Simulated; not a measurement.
# Single-point calculation of SrTiO₃

SrTiO₃ (I4/mcm, 10 atoms in the cell), computed with DFT PBEsol, scalar-relativistic, plane waves, PAW, spin-polarised.

The structure derives from an entry of the Crystallography Open Database. Figures and captions count atoms from 1; the log counts them from 0 in places.

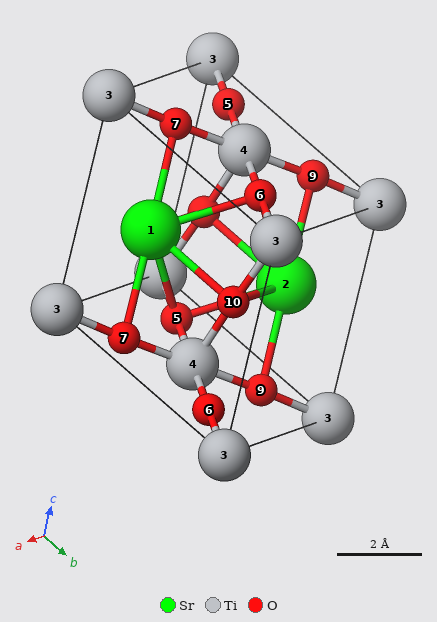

Figure 1. The structure (ball-and-stick view of the cell of the calculation, seen slightly off an axis; atoms are numbered from 1 in the order of the input). An atom can appear more than once, as a periodic image.

**Summary**

```csv
quantity,value
outcome,converged
space group (tolerance 0.01 Å),I4/mcm (140)
electrons treated,80
free energy,−15314.4856 eV
Fermi energy,10.856 eV
gap on the k-point mesh,1.85 eV
net moment of the cell,0.00 μB
integrated absolute moment,0.00 μB
pressure,−0.89 GPa
largest force (length of the vector),0.014 eV/Å
hardware,"4 threads of Arm Neoverse V2, 24 GiB of memory available, shared host"
wall time,13 s (CPU time 44 s)
peak memory,0.64 GiB
```

**Remarks**

Warnings of the run: starting moments were lost or changed.

**Input file**
```yaml
crystal:
  lattice:
    - [-2.7555, 2.7555, 3.898]
    - [2.7555, -2.7555, 3.898]
    - [2.7555, 2.7555, -3.898]
  atoms:
    - { symbol: Sr, position: [0.75, 0.25, 0.5] }
    - { symbol: Sr, position: [0.25, 0.75, 0.5] }
    - { symbol: Ti, position: [0.0, 0.0, 0.0], spin: 1.0 }
    - { symbol: Ti, position: [0.5, 0.5, 0.0], spin: 1.0 }
    - { symbol: O, position: [0.25, 0.25, 0.0] }
    - { symbol: O, position: [0.75, 0.75, 0.0] }
    - { symbol: O, position: [0.7451, 0.2451, 0.9902] }
    - { symbol: O, position: [0.2451, 0.2549, 0.5] }
    - { symbol: O, position: [0.2549, 0.7549, 0.0098] }
    - { symbol: O, position: [0.7549, 0.7451, 0.5] }
basis:
  ecutwfc: 420
kpoints:
  mp_grid: { grid: [6, 6, 6] }
hamiltonian:
  xc: pbesol
scf:
  occupations: { method: gaussian, width: 0.1 }
  lower_state_search: "off"
output:
  forces: true
  stress: true
  eigenvalues: true
  populations: true
magnetization:
  spin_polarized: true
```

Launched with:
```bash
dft run input.yaml --threads 4 --pin off --max-ram 10240MiB --backend cpu --events-out ev --progress --plain --runs-dir out
```

**The program's output**
```
Engine: dft, aarch64-unknown-linux-gnu
Pseudopotentials: kind: paw
Pseudopotential: Sr, paw, valence charge 10, recommended cutoff 420 eV (normal), Sr.paw
Pseudopotential: Ti, paw, valence charge 12, recommended cutoff 420 eV (normal), Ti.paw
Pseudopotential: O, paw, valence charge 6, recommended cutoff 420 eV (normal), O.paw
Functional definition: PBEsol
  exchange = pbesol_x
  correlation = pbesol_c
Crystal: 10 atoms, lattice volume = 118.387 Å³
Basis set: ecut = 420 eV, 2277 PW (Γ), exchange–correlation on 80×80×80 points (8 copies of the dense FFT grid, shifted against one another)
Bands: 51, of which v1, the nominal top of the filled ones, is band 40 counted from 1 (39 counted from 0)
Symmetry: 16 space group operations
Space group: I4/mcm (ITA 140), of the structure as read, at distance tolerance 4.9e-5 Å
Magnetic group: BNS 140.541 (UNI 1201), of the structure as read, at distance tolerance 4.9e-5 Å
k-points: 30 of 216
Non-local potential: Sr, projectors of the file, l = 0: 3, l = 1: 2, l = 2: 2
Non-local potential: Ti, projectors of the file, l = 0: 3, l = 1: 2, l = 2: 3, l = 3: 1
Non-local potential: O, projectors of the file, l = 0: 2, l = 1: 2, l = 2: 1
PAW form: soft (Blöchl's): semilocal exchange-correlation on the pseudo side does not see the compensation charge
PAW frozen core: Sr, regenerated for the run's functional, and the local potential with it (the file was generated under x = pbe(κ = 0.804, μ = 0.2195149727645171), c = pbe(β = 0.06672455060314922))
PAW frozen core: Ti, regenerated for the run's functional, and the local potential with it (the file was generated under x = pbe(κ = 0.804, μ = 0.2195149727645171), c = pbe(β = 0.06672455060314922))
PAW frozen core: O, regenerated for the run's functional, and the local potential with it (the file was generated under x = pbe(κ = 0.804, μ = 0.2195149727645171), c = pbe(β = 0.06672455060314922))
PAW one-centre angular grid: Sr, 110 points (default); XC on 64 Gauss nodes
PAW one-centre angular grid: Ti, 590 points (default); XC on 64 Gauss nodes
PAW one-centre angular grid: O, 110 points (default); XC on 64 Gauss nodes
Initial density: superposition of atomic densities (chi_scale 0.1, normalization cell, long waves kept (reshape's long-wave potential 0.00 eV rms))
Starting moments: Σ|m| = 2 μB on 2 of 10 sites
Initial wavefunctions: pseudopotential atomic-orbital guess
Functional: x = pbesol(κ = 0.804, μ = 0.12345679012345678), c = pbesol(β = 0.046)
SCF iter   1: F=—  HF=-15314.666203 eV  |F-HF|=—  |Δ(HF+E_count)|=         —  Δρ=4.78e-2 (↑4.78e-2 ↓3.58e-2)  dr2=2.76e0  dr2_m=1.17e0  M=0.000 μB ∫|m|=0.438 μB  β_m=0.30  ethr=3.10e-3  ⟨swp⟩=10.4  Hψ=15310  notcnv=0
preconditioner: auto → Resta (q_TF=auto, 2.556 Å⁻¹)  ε∞=5.2  [insulator: Δε(μ)=1.709 eV  Ē_g=12.928 eV  σ=0.100 eV  W_gap=1.00  n_scr=26 (ndim 8)  ℏωp=26.4 eV  f_vac=0.000  D(μ)=0.00/eV (n_scr^D=0)  ε∞_Penn≈5.2]
spin=Collinear: Resta preconditioning applied to the charge; magnetization (m = ρ↑ − ρ↓) channel mixes plain (no charge-response kernel on spin).
SCF iter   2: F=—  HF=-15314.523980 eV  |F-HF|=—  |Δ(HF+E_count)|=   1.42e-1  Δρ=3.28e-2 (↑3.28e-2 ↓2.69e-2)  dr2=1.36e0  dr2_m=6.13e-1  M=0.000 μB ∫|m|=0.358 μB  β_m=0.30  ethr=3.10e-3  ⟨swp⟩=2.2  Hψ=3982  notcnv=0  defer=234
SCF iter   3: F=—  HF=-15314.378198 eV  |F-HF|=—  |Δ(HF+E_count)|=   1.46e-1  Δρ=2.03e-2 (↑1.52e-2 ↓2.03e-2)  dr2=1.06e-1  dr2_m=3.16e-1  M=0.000 μB ∫|m|=0.307 μB  β_m=0.30  ethr=1.70e-3  ⟨swp⟩=3.0  Hψ=5857  notcnv=0  defer=238
SCF iter   4: F=—  HF=-15314.427736 eV  |F-HF|=—  |Δ(HF+E_count)|=   4.95e-2  Δρ=1.37e-2 (↑1.37e-2 ↓1.19e-2)  dr2=1.73e-2  dr2_m=1.73e-1  M=0.000 μB ∫|m|=0.233 μB  β_m=0.30  ethr=1.33e-4  ⟨swp⟩=2.0  Hψ=5584  notcnv=0  defer=238
SCF iter   5: F=—  HF=-15314.452357 eV  |F-HF|=—  |Δ(HF+E_count)|=   2.46e-2  Δρ=9.56e-3 (↑9.56e-3 ↓9.22e-3)  dr2=5.01e-3  dr2_m=9.33e-2  M=0.000 μB ∫|m|=0.187 μB  β_m=0.30  ethr=2.16e-5  ⟨swp⟩=1.5  Hψ=3522  notcnv=0  defer=238
SCF iter   6: F=—  HF=-15314.467791 eV  |F-HF|=—  |Δ(HF+E_count)|=   1.54e-2  Δρ=7.05e-3 (↑7.05e-3 ↓6.75e-3)  dr2=1.25e-3  dr2_m=5.11e-2  M=0.000 μB ∫|m|=0.149 μB  β_m=0.30  ethr=6.26e-6  ⟨swp⟩=2.5  Hψ=4448  notcnv=0  defer=238
SCF iter   7: F=—  HF=-15314.475765 eV  |F-HF|=—  |Δ(HF+E_count)|=   7.97e-3  Δρ=5.10e-3 (↑5.10e-3 ↓5.09e-3)  dr2=5.16e-5  dr2_m=2.82e-2  M=0.000 μB ∫|m|=0.119 μB  β_m=0.30  ethr=1.56e-6  ⟨swp⟩=2.0  Hψ=4875  notcnv=0  defer=238
Mixer restart at iter 7: flushing history
spin-set hold released at iteration 7 (site moments contracting): the magnetisation degrees of freedom join the quasi-Newton model from the next iteration; the mixer history was flushed
SCF iter   8: F=—  HF=-15314.479983 eV  |F-HF|=—  |Δ(HF+E_count)|=   4.22e-3  Δρ=3.81e-3 (↑3.81e-3 ↓3.79e-3)  dr2=3.19e-5  dr2_m=1.57e-2  M=0.000 μB ∫|m|=0.095 μB  β_m=0.65  ethr=6.45e-8  ⟨swp⟩=2.7  Hψ=5493  notcnv=0  defer=238
SCF iter   9: F=—  HF=-15314.485484 eV  |F-HF|=—  |Δ(HF+E_count)|=   5.50e-3  Δρ=3.49e-4 (↑3.09e-4 ↓3.49e-4)  dr2=3.92e-6  dr2_m=1.17e-4  M=0.000 μB ∫|m|=0.016 μB  β_m=0.82  ethr=3.98e-8  ⟨swp⟩=3.0  Hψ=6888  notcnv=0  defer=238
SCF iter  10: F=—  HF=-15314.485547 eV  |F-HF|=—  |Δ(HF+E_count)|=   6.27e-5  Δρ=1.53e-4 (↑1.53e-4 ↓6.83e-5)  dr2=1.28e-5  dr2_m=1.23e-5  M=0.000 μB ∫|m|=0.005 μB  β_m=0.91  ethr=4.90e-9  ⟨swp⟩=2.5  Hψ=5739  notcnv=0  defer=238
SCF iter  11: F=—  HF=-15314.485626 eV  |F-HF|=—  |Δ(HF+E_count)|=   7.96e-5  Δρ=1.39e-4 (↑1.04e-4 ↓1.39e-4)  dr2=6.78e-5  dr2_m=4.56e-7  M=0.000 μB ∫|m|=0.001 μB  β_m=0.91  ethr=4.90e-9  ⟨swp⟩=2.7  Hψ=5744  notcnv=0  defer=238
SCF iter  12: F=—  HF=-15314.485613 eV  |F-HF|=—  |Δ(HF+E_count)|=   1.29e-5  Δρ=5.24e-6 (↑5.24e-6 ↓2.86e-6)  dr2=1.03e-8  dr2_m=1.62e-8  M=0.000 μB ∫|m|=0.000 μB  β_m=0.96  ethr=4.90e-9  ⟨swp⟩=2.5  Hψ=5420  notcnv=0  defer=238
iter 13 did not close the SCF: its close was put off for a magnetic moment that had not settled (scf_convergence_deferred on its scf_iter line)
SCF iter  13: F=-15314.485613 eV  HF=-15314.485613 eV  |F-HF|=1.22e-9  |Δ(HF+E_count)|=   2.03e-8  Δρ=9.62e-7 (↑6.88e-7 ↓9.62e-7)  dr2=1.56e-9  dr2_m=1.24e-10  M=0.000 μB ∫|m|=0.000 μB  β_m=0.87  ethr=1.29e-11  ⟨swp⟩=11.5  Hψ=14093  notcnv=0
SCF iter  14: F=-15314.485613 eV  HF=-15314.485613 eV  |F-HF|=2.80e-10  |Δ(HF+E_count)|=  3.27e-10  Δρ=3.20e-7 (↑3.20e-7 ↓3.04e-7)  dr2=3.69e-10  dr2_m=1.71e-11  M=0.000 μB ∫|m|=0.000 μB  ethr=1.95e-12  ⟨swp⟩=1.0  Hψ=8505  notcnv=0
WARN: the starting moments were not kept: the SCF closed with an absolute magnetisation of 5.5e-6 μB, where they sum to 2 μB in size (2 sites). That is at most 0.1 of that sum. Measured as dr2_m measures the in/out step, that magnetisation stands 2.8e-12 eV from none, at or under the dr2_threshold of 1.0e-7 eV: it is no larger than a step whose dr2_m would equal this threshold. The system may hold no moment; this SCF shows only that its start led to no more than that. To try another start: raise the starting moments (crystal.atoms[].spin, magnetization.per_species, magnetization.initial_magnetization, or on a non-collinear deck that types none of these the spinor_matrix: blocks that start its atoms; where the total moment is fixed, keep their sum and leave initial_magnetization as it is; typed ones take the place of any that the run laid by itself, positive ones on a crystal's lanthanoids without a Hubbard term where scf.initial_density.shell_occupations: [] is typed) or, if the notice of its spin-set hold's release reads "site moments contracting" or "site moments show no strong build", lengthen the hold (scf.mixing.spin_hold: { on: { confirm: 4 } }). Each may lead to a state that holds a moment. A second SCF, from the converged charge density, with the starting moments and any scf.initial_density.shell_occupations laid on it anew, would have followed, and was not run: the deck does not ask for one (magnetization.retry_lost_moments is false, the default). To let it run, set magnetization.retry_lost_moments: true and run the deck again, where that key's refused combinations let it; where memory then withholds it, that run's warning says so.
SCF 1 converged in 14 iterations: F = -15314.485613 eV  dr2 = 3.69e-10
  greatest PAW one-centre occupation: 0.999 electrons in one spin orbital (limit 2), on the Ti atom at site 2 (counted from 0), in its partial waves of l = 0
```

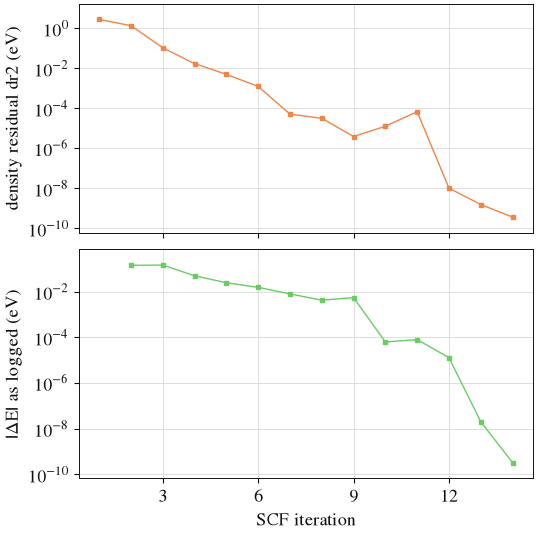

Figure 2. Convergence of the self-consistent field: density residual dr2 and size of the energy change against the SCF iteration. The residual falls unevenly and jumps up by a factor of two or more 2 times on the way down.

```
SCF converged after 14 iterations
Magnetization: 0.0000 μB (40.0000 up, 40.0000 down)
Absolute magnetization: 0.0000 μB (∫|ρ↑−ρ↓|, with the PAW one-centre terms)
Spin contamination: 0.0000 ħ² per cell (⟨S²⟩ above its minimum at these occupations)
Per-site moments (μB) at R_I (Å): [(3.130240731482298e-9, 1.1257268635944753), (3.130240690127673e-9, 1.125726863594475), (-5.937438272465988e-7, 0.803882868765419), (-5.937438271347751e-7, 0.8038828687654189), (3.3185403894395944e-7, 0.8039625), (3.318540388961558e-7, 0.8039624999999999), (3.516863974562154e-7, 0.8038828687654189), (3.5168639747126245e-7, 0.803882868765419), (3.516863974132771e-7, 0.8038828687654189), (3.516863974269259e-7, 0.803882868765419)]
Free energy (F): -15314.485613 eV
Harris-Foulkes:  -15314.485613 eV  (|F-HF|=2.80e-10)
Internal energy: -15314.485613 eV  (E = F + TS)
E sigma→0 (E₀):  -15314.485613 eV
Fermi energy:    10.855687 eV
--- Per-component energies (eV) ---
  E_band       = -409.589349
  E_kinetic    = 2091.274113
  E_local      = -4745.273160  (includes V_loc(G=0)·N_el)
  E_nonlocal   = 702.913776
  E_hartree    = 1654.307221
  E_xc         = -981.764398
  E_vxc        = -1137.662383  (∫ρ·V_xc dr)
  E_paw        = -8242.253888  (= ΣΔE_a)
  E_vpaw       = -629.470847  (= ΣTr[D̂ρ^β])
  E_aug_tail   = 0.015171  (compensation charges beyond the density's cutoff)
  E_ewald      = -5794.463639
  E_core_change = 0.759191  (= ΣΔE_core)
  E_smearing   = -0.000000  (= −TS)
  E_closure    = -0.000000  (closes the sum)
  Σ components = -15314.485613   (vs F -15314.485613, Δ=0.00e0)
--- Forces (eV/Å), atoms counted from 1 ---
  atom   1  Sr     0.00000000     0.00000000     0.00000000
  atom   2  Sr    -0.00000000     0.00000000     0.00000000
  atom   3  Ti    -0.00000000     0.00000000     0.00000000
  atom   4  Ti    -0.00000000     0.00000000    -0.00000000
  atom   5  O      0.00000000     0.00000000     0.00000000
  atom   6  O      0.00000000     0.00000000     0.00000000
  atom   7  O     -0.00991067    -0.00991067     0.00000000
  atom   8  O      0.00991067    -0.00991067     0.00000000
  atom   9  O      0.00991067     0.00991067     0.00000000
  atom  10  O     -0.00991067     0.00991067     0.00000000
  max |Σ_I F_I| component: 1.73e-18 eV/Å
--- Stress (GPa, compression-positive) ---
       -0.883066       0.000000       0.000000
        0.000000      -0.883066       0.000000
       -0.000000      -0.000000      -0.896260
  P = ⅓ Tr σ = -0.8875 GPa (-8.875 kbar)
--- Band table (eV; the first three rows and the last of 60) ---
  k-point 0 ↑: bands = ["-46.1703", "-46.1661", "-22.6215", "-22.6211", "-22.6211", "-22.6210", "-22.5560", "-22.5535", "-22.5534", "-22.5534", "-7.4358", "-6.4328", "-6.4264", "-6.0455", "-6.0455", "-6.0440", "-4.9340", "-4.9340", "-4.9252", "-4.6479", "-4.6458", "-4.6458", "5.2441", "5.7305", "5.7319", "6.1532", "6.1547", "6.1547", "7.0874", "7.0885", "7.0885", "8.7341", "8.7364", "8.7364", "9.5905", "9.5906", "9.5906", "9.9258", "9.9320", "9.9320", "11.7804", "11.7804", "11.7812", "14.3247", "14.3562", "14.4672", "14.4672", "14.4988", "15.2541", "15.2712", "16.0215"]
  k-point 1 ↑: bands = ["-46.1699", "-46.1665", "-22.6579", "-22.6221", "-22.6221", "-22.6027", "-22.5609", "-22.5527", "-22.5526", "-22.5291", "-7.4532", "-6.4241", "-6.4163", "-6.2410", "-6.2139", "-6.2119", "-4.8390", "-4.7144", "-4.7075", "-4.6353", "-4.6335", "-4.4684", "5.3592", "5.7264", "5.9139", "6.1727", "6.2944", "6.2956", "6.7322", "7.0668", "7.0682", "8.3869", "8.3896", "8.4968", "8.8180", "9.4375", "9.4376", "9.6005", "9.6017", "9.9100", "11.8221", "12.3730", "12.3743", "14.2312", "14.2434", "14.3743", "14.4080", "15.0973", "15.7095", "15.7501", "16.6819"]
  k-point 2 ↑: bands = ["-46.1692", "-46.1672", "-22.7103", "-22.6242", "-22.6241", "-22.5707", "-22.5657", "-22.5510", "-22.5509", "-22.5008", "-7.5778", "-6.6045", "-6.4602", "-6.4535", "-6.3929", "-6.2259", "-4.6400", "-4.6099", "-4.6085", "-4.3736", "-4.3684", "-4.1743", "5.3710", "5.4352", "5.7171", "5.9726", "6.6860", "6.6875", "7.0415", "7.0418", "7.4261", "7.7823", "7.8051", "7.8076", "8.0796", "8.8525", "8.8559", "9.2693", "9.2693", "9.8666", "11.9092", "13.3332", "13.3340", "13.9088", "13.9128", "14.2921", "14.3750", "16.1373", "16.1627", "16.7186", "16.7460"]
  k-point 29 ↓: bands = ["-46.1689", "-46.1675", "-22.7331", "-22.6252", "-22.6252", "-22.5756", "-22.5501", "-22.5501", "-22.5471", "-22.4898", "-7.6623", "-6.7733", "-6.5479", "-6.5479", "-6.3847", "-6.0795", "-4.5975", "-4.5975", "-4.5349", "-4.2272", "-4.2272", "-4.0461", "5.1953", "5.3617", "5.5723", "5.7120", "7.0177", "7.0177", "7.0519", "7.0519", "7.4037", "7.5376", "7.5376", "7.9020", "8.2068", "8.3486", "8.3486", "9.2087", "9.2087", "9.8439", "11.9562", "13.7514", "13.7514", "13.7980", "13.7980", "14.2085", "14.4000", "15.3387", "16.5767", "17.2097", "17.3199"]
--- Löwdin populations: 10 sites ---
  site symbol       q [e]    m [muB]
     0     Sr      8.2752     0.0000
     1     Sr      8.2752     0.0000
     2     Ti     10.8342    -0.0000
     3     Ti     10.8342    -0.0000
     4      O      6.8540     0.0000
     5      O      6.8540     0.0000
     6      O      6.8539     0.0000
     7      O      6.8539     0.0000
     8      O      6.8539     0.0000
     9      O      6.8539     0.0000
  spilling = 0.008222 (of n_electrons = 80.000000)
```

**File populations.tsv**
```
# site	symbol	l	j	q_up	q_dn
# orbitals = lowdin
# n_electrons = 80.000000
# spilling = 0.008222
0	Sr	0_4S	-	0.977635	0.977635
0	Sr	0_5S	-	0.172969	0.172969
0	Sr	1_4P	-	2.986975	2.986975
1	Sr	0_4S	-	0.977635	0.977635
1	Sr	0_5S	-	0.172969	0.172969
1	Sr	1_4P	-	2.986975	2.986975
2	Ti	0_3S	-	0.954568	0.954568
2	Ti	0_4S	-	0.250799	0.250799
2	Ti	1_3P	-	2.993639	2.993639
2	Ti	2_3D	-	1.218075	1.218076
3	Ti	0_3S	-	0.954568	0.954568
3	Ti	0_4S	-	0.250799	0.250799
3	Ti	1_3P	-	2.993639	2.993639
3	Ti	2_3D	-	1.218075	1.218076
4	O	0_2S	-	0.890971	0.890971
4	O	1_2P	-	2.536042	2.536042
5	O	0_2S	-	0.890971	0.890971
5	O	1_2P	-	2.536042	2.536042
6	O	0_2S	-	0.890962	0.890962
6	O	1_2P	-	2.535982	2.535982
7	O	0_2S	-	0.890962	0.890962
7	O	1_2P	-	2.535982	2.535982
8	O	0_2S	-	0.890962	0.890962
8	O	1_2P	-	2.535982	2.535982
9	O	0_2S	-	0.890962	0.890962
9	O	1_2P	-	2.535982	2.535982
```

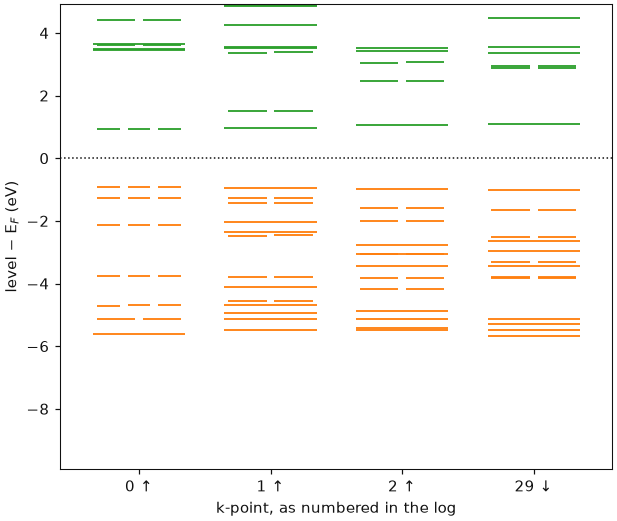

Figure 3. Kohn–Sham levels near the Fermi level (dotted) at the few k-points that the log prints; levels within 0.02 eV of each other stand side by side. Among these points the highest filled and lowest empty levels are 1.85 eV apart, which is the gap on the mesh.
